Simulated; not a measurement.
## Nudged elastic band, with input and output: Zr8S17 (part 2 of 2)

Zr8S17 (defect cell, 25 atoms in the cell); DFT PBE, scalar-relativistic, plane waves, PAW, no spin polarisation; cutoff 420 eV, 2×2×2 k-mesh, Gaussian smearing of 0.02 eV. The structure derives from a Materials Project entry. It belongs to a series of runs on one base structure; here: climbing-image band for the jump of S by 2.46 A.

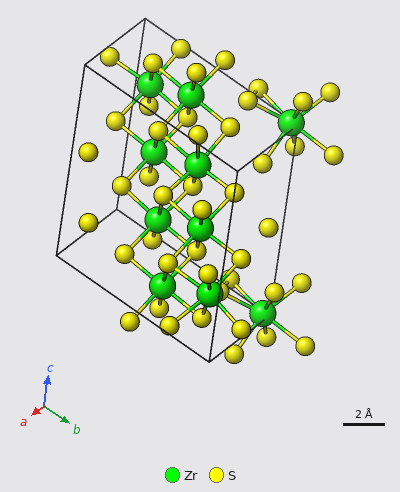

The starting structure (ball-and-stick view of the cell of the calculation, seen slightly off an axis; bonded neighbours outside the cell are drawn too).

## Output, continued
```
--- Forces (eV/Å), atoms counted from 1 ---
  atom   1  Zr     0.00177922     0.00002860    -0.00010877
  atom   2  Zr     0.00008147    -0.04392077    -0.01863609
  atom   3  Zr     0.00000574     0.00000899    -0.00000106
  atom   4  Zr     0.00299270    -0.00001959     0.00010904
  atom   5  Zr    -0.00008181     0.04391599     0.01866052
  atom   6  Zr    -0.00177942     0.00001393     0.00004144
  atom   7  Zr    -0.00000536     0.00000835    -0.00000099
  atom   8  Zr    -0.00299258     0.00003953    -0.00010164
  atom   9  S     -0.00351212     0.01138765    -0.00003069
  atom  10  S     -0.00791822     0.00284359     0.00358264
  atom  11  S      0.00192691    -0.00276102    -0.00316741
  atom  12  S      0.00351915     0.01128448    -0.00003675
  atom  13  S     -0.00195384    -0.00281304    -0.00308559
  atom  14  S     -0.00008198    -0.03793620    -0.00430814
  atom  15  S      0.00799076     0.00284221     0.00357553
  atom  16  S     -0.00000141     0.01453302     0.00209530
  atom  17  S     -0.00799366    -0.00284807    -0.00357144
  atom  18  S      0.00008222     0.03793071     0.00430844
  atom  19  S     -0.00351883    -0.01129288     0.00003410
  atom  20  S     -0.00192480     0.00273745     0.00316266
  atom  21  S      0.00000141    -0.01462629    -0.00197603
  atom  22  S      0.00792116    -0.00285006    -0.00357847
  atom  23  S      0.00351149    -0.01139604     0.00002805
  atom  24  S      0.00195183     0.00278888     0.00308131
  atom  25  S     -0.00000033     0.00010054    -0.00007699
  max |Σ_I F_I| component: 1.02e-6 eV/Å
--- Band table (eV) ---
  k-point 0: bands = ["-43.5510", "-43.5510", "-43.4273", "-43.4215", "-43.3412", "-43.3411", "-43.3136", "-43.3102", "-21.6296", "-21.6175", "-21.6071", "-21.6010", "-21.5546", "-21.5495", "-21.5277", "-21.5000", "-21.4946", "-21.4669", "-21.4611", "-21.4298", "-21.4278", "-21.4073", "-21.4001", "-21.3946", "-21.3771", "-21.3676", "-21.3654", "-21.3550", "-21.3463", "-21.3086", "-21.2963", "-21.2810", "-7.0863", "-6.8939", "-6.6107", "-6.3416", "-6.2335", "-6.1564", "-6.1069", "-6.0963", "-6.0069", "-5.9242", "-5.8605", "-5.8545", "-5.8466", "-5.7372", "-5.6748", "-5.5839", "-5.5357", "0.8987", "1.2070", "1.3356", "1.7621", "1.8307", "1.8750", "1.8850", "1.9319", "2.0014", "2.1665", "2.1806", "2.2677", "2.3289", "2.3320", "2.3846", "2.4877", "2.5647", "2.6557", "2.7595", "2.8069", "2.9177", "2.9347", "3.0546", "3.1210", "3.1375", "3.2108", "3.2238", "3.3044", "3.4360", "3.4462", "3.4713", "3.5446", "3.6698", "3.8339", "3.8539", "3.9871", "4.0476", "4.2247", "4.2970", "4.3228", "4.3950", "4.4198", "4.6039", "4.6260", "4.8191", "4.8287", "4.8294", "5.0045", "5.0902", "5.5369", "5.6207", "6.8459", "6.9612", "7.1086", "7.1551", "7.2433", "7.5904", "7.6247", "7.7146", "7.9433", "8.0762", "8.1826", "8.2732", "8.2960", "8.3489", "8.3690", "8.6587", "8.7271", "8.7521", "8.8748", "8.8949", "8.9526", "8.9624", "8.9675", "9.7148"]
  k-point 1: bands = ["-43.5511", "-43.5510", "-43.4273", "-43.4215", "-43.3412", "-43.3411", "-43.3136", "-43.3102", "-21.6297", "-21.6175", "-21.6071", "-21.6009", "-21.5545", "-21.5491", "-21.5283", "-21.5000", "-21.4946", "-21.4668", "-21.4611", "-21.4298", "-21.4278", "-21.4073", "-21.4000", "-21.3946", "-21.3771", "-21.3676", "-21.3654", "-21.3550", "-21.3463", "-21.3086", "-21.2963", "-21.2810", "-7.2427", "-6.5531", "-6.5411", "-6.5306", "-6.1860", "-6.1723", "-6.1265", "-6.0868", "-6.0421", "-5.9180", "-5.8762", "-5.8688", "-5.8535", "-5.7545", "-5.6657", "-5.5916", "-5.5588", "1.2562", "1.3857", "1.4485", "1.5406", "1.5573", "1.6969", "1.8907", "1.9913", "2.0260", "2.0654", "2.1242", "2.2147", "2.3708", "2.3875", "2.4207", "2.4333", "2.6323", "2.6574", "2.7405", "2.7875", "2.8661", "2.9893", "3.0346", "3.0820", "3.1333", "3.2224", "3.2361", "3.2778", "3.3721", "3.4683", "3.4911", "3.5594", "3.6008", "3.8404", "3.8436", "3.8786", "4.0598", "4.1535", "4.2170", "4.3338", "4.3376", "4.4943", "4.6092", "4.6960", "4.7368", "4.8678", "4.8990", "5.2003", "5.2194", "5.7187", "5.7598", "6.8465", "7.0147", "7.0544", "7.1906", "7.2639", "7.4380", "7.4454", "7.7508", "8.0147", "8.0783", "8.0895", "8.2441", "8.2500", "8.3234", "8.4404", "8.6353", "8.7069", "8.8493", "8.8888", "8.9172", "8.9434", "8.9822", "8.9942", "9.5400"]
  k-point 2: bands = ["-43.5511", "-43.5509", "-43.4273", "-43.4215", "-43.3414", "-43.3409", "-43.3136", "-43.3101", "-21.6279", "-21.6206", "-21.6059", "-21.6037", "-21.5527", "-21.5485", "-21.5129", "-21.5097", "-21.4947", "-21.4699", "-21.4557", "-21.4514", "-21.4213", "-21.4163", "-21.4054", "-21.3754", "-21.3742", "-21.3667", "-21.3541", "-21.3462", "-21.3426", "-21.3405", "-21.2935", "-21.2764", "-7.1961", "-6.7536", "-6.4574", "-6.4020", "-6.3224", "-6.1742", "-6.1065", "-6.0447", "-6.0155", "-5.9854", "-5.9672", "-5.8217", "-5.8018", "-5.6893", "-5.6871", "-5.5884", "-5.5452", "1.0008", "1.2668", "1.3371", "1.6533", "1.7385", "1.8077", "1.9627", "2.0097", "2.0733", "2.1667", "2.1918", "2.2465", "2.3014", "2.3423", "2.4202", "2.4560", "2.5687", "2.6637", "2.7475", "2.7890", "2.8334", "2.8864", "3.0247", "3.0403", "3.1026", "3.2071", "3.2688", "3.3340", "3.3948", "3.5155", "3.5698", "3.6458", "3.6626", "3.7813", "3.8315", "3.9362", "4.0638", "4.1269", "4.1724", "4.2606", "4.3735", "4.4490", "4.6046", "4.6641", "4.6795", "4.8753", "4.9318", "5.0407", "5.2562", "5.5119", "5.7890", "6.8523", "7.0677", "7.1989", "7.2565", "7.3626", "7.4628", "7.5544", "7.7325", "7.8543", "7.9149", "8.0199", "8.0683", "8.3699", "8.5443", "8.5640", "8.5794", "8.6683", "8.7146", "8.7658", "8.9307", "9.0101", "9.0458", "9.1233", "9.6506"]
  k-point 3: bands = ["-43.5511", "-43.5509", "-43.4273", "-43.4215", "-43.3414", "-43.3409", "-43.3136", "-43.3101", "-21.6279", "-21.6206", "-21.6059", "-21.6037", "-21.5527", "-21.5485", "-21.5129", "-21.5097", "-21.4947", "-21.4699", "-21.4557", "-21.4514", "-21.4213", "-21.4163", "-21.4054", "-21.3754", "-21.3742", "-21.3667", "-21.3541", "-21.3462", "-21.3426", "-21.3405", "-21.2935", "-21.2764", "-7.1961", "-6.7536", "-6.4574", "-6.4020", "-6.3224", "-6.1743", "-6.1065", "-6.0447", "-6.0155", "-5.9854", "-5.9672", "-5.8217", "-5.8017", "-5.6893", "-5.6871", "-5.5884", "-5.5452", "1.0008", "1.2668", "1.3371", "1.6533", "1.7385", "1.8077", "1.9627", "2.0097", "2.0733", "2.1667", "2.1918", "2.2465", "2.3014", "2.3422", "2.4202", "2.4560", "2.5687", "2.6637", "2.7475", "2.7890", "2.8334", "2.8864", "3.0247", "3.0403", "3.1026", "3.2071", "3.2688", "3.3340", "3.3948", "3.5156", "3.5698", "3.6457", "3.6626", "3.7813", "3.8315", "3.9362", "4.0638", "4.1269", "4.1724", "4.2606", "4.3735", "4.4490", "4.6046", "4.6641", "4.6795", "4.8753", "4.9318", "5.0407", "5.2562", "5.5119", "5.7891", "6.8523", "7.0677", "7.1989", "7.2565", "7.3627", "7.4628", "7.5544", "7.7325", "7.8543", "7.9149", "8.0198", "8.0683", "8.3698", "8.5443", "8.5641", "8.5794", "8.6683", "8.7146", "8.7658", "8.9307", "9.0101", "9.0458", "9.1233", "9.6506"]
this run last wrote the band of iteration 7 to [file]
--- NEB band (7 images, 7 band iterations, 344 SCF iterations) ---
  forward barrier  = 1.451330 eV
  backward barrier = 1.451330 eV
  lagrangian_above_aufbau_ev (what the smearing adds, to first order; not taken off the barriers): saddle image -0.000001 eV, end points -0.000000 and -0.000000 eV
  climbing image's point = of an order that was not read
  energies are F+E_penalty+E_count in eV, relative to image 0
  image     s (Å)  Δ vs image 0  max|band force component| (eV/Å)
      0    0.0000      0.000000                                 —
      1    0.6876      0.178068                          4.536e-2
      2    1.3753      0.839431                          4.459e-2
  *   3    2.0628      1.451330                          4.393e-2
      4    2.7503      0.839325                          4.457e-2
      5    3.4379      0.178053                          4.536e-2
      6    4.1256     -0.000000                                 —
  climbing-image geometry (image 3):
  cell:  # Å, volume = 635.8533 Å³
    - [-1.0e-10, -6.3829682949, 6.757906724]
    - [-1.0e-10, -6.3829682949, -6.757906724]
    - [7.3704169266, 6.3829682948, 0.0]
  atoms:
    - { symbol: Zr, position: [0.8775546765570514, 0.877547003937331, 0.25510282492291947] }
    - { symbol: Zr, position: [0.45539324147733246, 0.5538365008469125, 0.9999972021846341] }
    - { symbol: Zr, position: [0.7499997162281922, 0.7499999383885492, 0.49999981659370096] }
    - { symbol: Zr, position: [0.37266111437170896, 0.3726692715212447, 0.24532918061096076] }
    - { symbol: Zr, position: [0.044606820378781026, -0.053836786465390016, 2.815637768565112e-6] }
    - { symbol: Zr, position: [0.6224454234077711, 0.6224529284484056, 0.7448971740604022] }
    - { symbol: Zr, position: [0.24999988960536293, 0.2500001105803819, 0.5000001701562569] }
    - { symbol: Zr, position: [0.12733843645581225, 0.12733058833202301, 0.7546708167974631] }
    - { symbol: S, position: [0.3064113115211035, 0.5221194394912085, 0.49552020894851556] }
    - { symbol: S, position: [0.949957613818396, 0.1269957161978547, 0.22726687028848086] }
    - { symbol: S, position: [0.14833780687573747, 0.3884684884127336, 0.7207462090914876] }
    - { symbol: S, position: [0.8108970537660807, 0.026596147927030023, 0.5044806227858244] }
    - { symbol: S, position: [0.4275902989590617, 0.6677285388192389, 0.2792527579830882] }
    - { symbol: S, position: [0.06082019991642257, 0.23732890104236054, -1.1428120830891811e-6] }
    - { symbol: S, position: [0.7226908891537998, 0.8997330270535002, 0.7727328400849286] }
    - { symbol: S, position: [0.5742984347757724, 0.8097858153823069, 3.858877448402207e-6] }
    - { symbol: S, position: [0.7773090399394857, 0.600266928755057, 0.22726723201535703] }
    - { symbol: S, position: [0.43917933004109283, 0.26267070112314167, 1.000001143524672] }
    - { symbol: S, position: [0.6891024393039279, 0.4734036086242662, 0.4955192307216314] }
    - { symbol: S, position: [0.3516616805992338, 0.11153126665542606, 0.2792539067105397] }
    - { symbol: S, position: [0.9257007336465422, 0.6902152682351217, -3.8445984638375305e-6] }
    - { symbol: S, position: [0.5500422118617304, 0.3730041601425029, 0.7727330482619587] }
    - { symbol: S, position: [0.19358832268408804, 0.9778804529054521, 0.5044799295298836] }
    - { symbol: S, position: [0.07240906045346279, 0.832271102202315, 0.7207471340182499] }
    - { symbol: S, position: [0.25000425420204925, 0.7500008814410251, -6.395623735948338e-9] }
```

## The last band as extended XYZ (Å, eV, eV/Å)
```
25
Lattice="-0.0000 -6.3830 6.7579 -0.0000 -6.3830 -6.7579 7.3704 6.3830 0.0000" Properties=species:S:1:pos:R:3:forces:R:3 image=0 energy=-48842.19671
Zr    1.9986   -9.5516   -0.2372    0.0124  -0.0145   0.0027
Zr    7.3706   -0.0386    0.0411   -0.0012  -0.0061  -0.0095
Zr    3.6941   -6.3624   -0.0113    0.0076   0.0103  -0.0059
Zr    1.7897   -3.1991   -0.0006    0.0127   0.0022   0.0038
Zr    0.0004    0.0431    0.4094   -0.0020   0.0078  -0.0036
Zr    5.3702   -3.1688   -0.2365   -0.0069  -0.0139   0.0016
Zr    3.6766    0.0205   -0.0120   -0.0108   0.0110  -0.0059
Zr    5.5796    3.1834    0.0004   -0.0103   0.0046   0.0033
S     3.5704   -2.1019   -1.5565    0.0048   0.0017  -0.0029
S     1.7420   -5.3922    5.3834   -0.0137  -0.0045  -0.0031
S     5.5242    1.0445   -1.4251    0.0033   0.0010   0.0092
S     3.7998   -2.1019    5.2022   -0.0048   0.0014  -0.0048
S     1.8457   -5.3386   -1.4249   -0.0003  -0.0005   0.0094
S    -0.0003   -2.0369   -1.3268   -0.0016  -0.0053   0.0061
S     5.6278   -5.3921   -1.3741    0.0140  -0.0045  -0.0042
S    -0.0004   -8.5221   -1.4804   -0.0009   0.0019  -0.0017
S     1.8813   -7.4740    1.3878    0.0015   0.0027   0.0002
S     7.3707    2.0900    1.4758   -0.0023   0.0077  -0.0069
S     3.7511   -4.2369    1.4037   -0.0059   0.0012   0.0037
S     1.9909   -1.1888    1.5106   -0.0110   0.0022   0.0017
S    -0.0002  -10.2235    1.3456   -0.0004  -0.0071  -0.0018
S     5.4882   -1.0907    1.3876    0.0010   0.0016   0.0010
S     3.6190   -4.2371   -5.3545    0.0036   0.0018   0.0038
S     5.3796   -1.1880   -5.2471    0.0116  -0.0003   0.0023
S     0.0015   -5.3532   -4.0539   -0.0005  -0.0022   0.0016
25
Lattice="-0.0000 -6.3830 6.7579 -0.0000 -6.3830 -6.7579 7.3704 6.3830 0.0000" Properties=species:S:1:pos:R:3:forces:R:3 image=2 energy=-48841.35727
Zr    1.9495   -9.5516   -0.0251    0.2291   0.0122  -0.0494
Zr    7.3703   -0.0091   -0.5853    0.0001   0.0800   0.2897
Zr    3.6962   -6.3665    0.0058    0.0387   0.0008   0.0639
Zr    1.8079   -3.1826   -0.0053    0.0038  -0.0151   0.0191
Zr    0.0000   -0.0221    0.5720   -0.0001  -0.2550  -0.2278
Zr    5.4208   -3.1686   -0.0252   -0.2292   0.0122  -0.0491
Zr    3.6742    0.0165    0.0058   -0.0387   0.0008   0.0639
Zr    5.5624    3.2004   -0.0052   -0.0039  -0.0152   0.0188
S     3.6736   -2.1333   -1.4789    0.0695  -0.0668  -0.0303
S     1.6778   -5.3959    5.5439    0.0127   0.0481  -0.0215
S     5.3155    1.1708   -1.5730    0.0226  -0.0590   0.1798
S     3.6968   -2.1333    5.2791   -0.0695  -0.0669  -0.0303
S     2.0549   -5.2122   -1.5730   -0.0227  -0.0591   0.1798
S    -0.0001   -1.9329   -1.2439    0.0000  -0.1727  -0.1236
S     5.6925   -5.3960   -1.2140   -0.0126   0.0480  -0.0215
S     0.0000   -8.7522   -1.5632    0.0000   0.2122   0.1171
S     1.6789   -7.3617    1.2119    0.0042  -0.1049   0.0808
S     7.3704    1.9240    1.2156    0.0001   0.0430   0.1032
S     3.6772   -4.2510    1.4679    0.0822  -0.0345   0.0629
S     2.0809   -1.2198    1.5697    0.0818  -0.1966  -0.1418
S    -0.0001  -10.4454    1.7878    0.0000  -0.4639   0.6439
S     5.6914   -0.9788    1.2119   -0.0043  -0.1050   0.0808
S     3.6931   -4.2511   -5.2900   -0.0822  -0.0346   0.0630
S     5.2895   -1.2198   -5.1882   -0.0818  -0.1965  -0.1418
S     0.0000   -5.9191   -3.7515    0.0000   1.3884  -1.1296
25
Lattice="-0.0000 -6.3830 6.7579 -0.0000 -6.3830 -6.7579 7.3704 6.3830 0.0000" Properties=species:S:1:pos:R:3:forces:R:3 image=4 energy=-48841.35738
Zr    1.9496   -9.5973    0.0252    0.2292  -0.0122   0.0491
Zr    7.3704    0.0221   -0.5720    0.0001   0.2550   0.2279
Zr    3.6743   -6.3994   -0.0058   -0.0387  -0.0008  -0.0639
Zr    1.8080   -3.2004    0.0052    0.0039   0.0152  -0.0188
Zr    0.0001    0.0092    0.5853   -0.0001  -0.0800  -0.2898
Zr    5.4209   -3.2144    0.0251   -0.2291  -0.0122   0.0494
Zr    3.6963   -0.0165   -0.0058    0.0386  -0.0008  -0.0639
Zr    5.5625    3.1826    0.0053   -0.0038   0.0151  -0.0191
S     3.6773   -2.1319   -1.4679    0.0822   0.0346  -0.0630
S     1.6790   -5.4042    5.5460    0.0043   0.1049  -0.0808
S     5.2896    1.2198   -1.5697   -0.0818   0.1966   0.1418
S     3.6932   -2.1319    5.2901   -0.0822   0.0345  -0.0629
S     2.0810   -5.1632   -1.5697    0.0817   0.1965   0.1418
S     0.0000   -1.9240   -1.2156   -0.0001  -0.0430  -0.1032
S     5.6915   -5.4042   -1.2119   -0.0043   0.1049  -0.0808
S     0.0001   -8.7035   -1.7878    0.0000   0.4638  -0.6438
S     1.6779   -7.3700    1.2140    0.0126  -0.0480   0.0215
S     7.3705    1.9329    1.2439    0.0000   0.1726   0.1236
S     3.6736   -4.2496    1.4788    0.0695   0.0669   0.0303
S     2.0549   -1.1708    1.5730   -0.0226   0.0590  -0.1797
S     0.0000  -10.3967    1.5632    0.0000  -0.2122  -0.1170
S     5.6926   -0.9870    1.2140   -0.0127  -0.0481   0.0215
S     3.6969   -4.2496   -5.2790   -0.0695   0.0668   0.0303
S     5.3156   -1.1708   -5.1849    0.0227   0.0591  -0.1798
S     0.0000   -6.8469   -3.0064    0.0000  -1.3883   1.1294
25
Lattice="-0.0000 -6.3830 6.7579 -0.0000 -6.3830 -6.7579 7.3704 6.3830 0.0000" Properties=species:S:1:pos:R:3:forces:R:3 image=6 energy=-48842.19671
Zr    2.0002   -9.5972    0.2365    0.0069   0.0139  -0.0016
Zr    7.3700   -0.0431   -0.4094    0.0020  -0.0078   0.0036
Zr    3.6763   -6.4035    0.0113   -0.0076  -0.0103   0.0059
Zr    1.7909   -3.1834   -0.0004    0.0103  -0.0046  -0.0033
Zr   -0.0002    0.0386   -0.0411    0.0012   0.0061   0.0095
Zr    5.3718   -3.2144    0.2372   -0.0124   0.0145  -0.0027
Zr    3.6938   -0.0205    0.0120    0.0108  -0.0110   0.0059
Zr    5.5807    3.1991    0.0006   -0.0127  -0.0022  -0.0038
S     3.7514   -2.1459   -1.4034   -0.0036  -0.0018  -0.0038
S     1.8823   -5.2923    5.3703   -0.0010  -0.0015  -0.0010
S     5.3795    1.1888   -1.5106    0.0110  -0.0023  -0.0017
S     3.6194   -2.1461    5.3542    0.0059  -0.0012  -0.0037
S     1.9909   -5.1950   -1.5108   -0.0116   0.0003  -0.0023
S    -0.0003   -2.0900   -1.4758    0.0023  -0.0077   0.0069
S     5.4891   -5.2919   -1.3878   -0.0015  -0.0027  -0.0002
S     0.0002   -8.9254   -1.3456    0.0004   0.0071   0.0018
S     1.7426   -7.3739    1.3741   -0.0140   0.0045   0.0042
S     7.3707    2.0369    1.3268    0.0016   0.0053  -0.0061
S     3.5706   -4.2811    1.5557    0.0048  -0.0014   0.0048
S     1.8463   -1.0445    1.4251   -0.0033  -0.0010  -0.0092
S     0.0004  -10.6268    1.4804    0.0009  -0.0019   0.0017
S     5.6284   -0.9908    1.3745    0.0137   0.0045   0.0031
S     3.8000   -4.2810   -5.2014   -0.0048  -0.0017   0.0029
S     5.5247   -1.0443   -5.3330    0.0003   0.0005  -0.0094
S    -0.0015   -7.4128   -2.7040    0.0005   0.0022  -0.0016
```

## Key numbers

| quantity | value |
| --- | --- |
| outcome | converged |
| barrier, forward | 1.451 eV |
| barrier, backward | 1.451 eV |
| electrons treated | 198 |
| wall time | 5.1 min (CPU time 13 min) |
| peak memory | 3.3 GiB |

## Notes

The order of the saddle point was not checked.

Hardware used: 4 threads of AMD EPYC 9R14 (Zen 4). The host was shared, and the program was a development build.
